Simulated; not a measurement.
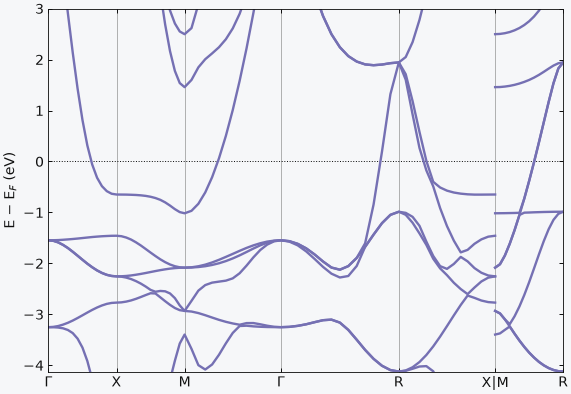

Band structure. Energies are counted from the Fermi level.

> Which of these calculations gave it?
A. antifluorite-type Li₂O, space group Fm-3m, 3 atoms in the primitive cell (cubic a = 4.654 Å); r2SCAN
B. ZnCdS₂, space group P-4m2 (No. 115), 4 atoms in the cell, relaxed with r2SCAN (a = 3.957 Å, c = 5.701 Å (tetragonal axes)); PBE
C. CsCl-type NiAl, space group Pm-3m, 2 atoms in the cell (cubic a = 2.881 Å); RPBE

C. A metal: 2 bands cross the Fermi level along this path. Bands cross the Fermi level on Γ–X, M–Γ, Γ–R, R–X and M–R, and not on X–M. A simple cubic lattice: the path Γ–X–M–Γ–R–X|M–R runs through the special points of its Brillouin zone.

RPBE, built-in PAW, collinear spin, ferromagnetic start that ends with little or no moment, no spin-orbit coupling, 9×9×9 k mesh, 420 eV cutoff, Fermi-Dirac smearing of 0.05 eV.

The PAW data sets were made with another functional. The cell is at 6 GPa in this functional.

Timing: 3 timed runs behind this (inputs of 2 to 4 atoms) took 2.7 to 16 s of wall time each, on 2 threads of various Arm Neoverse and Intel Xeon processors. The hosts were shared, so the times are rough. The program was a development build.
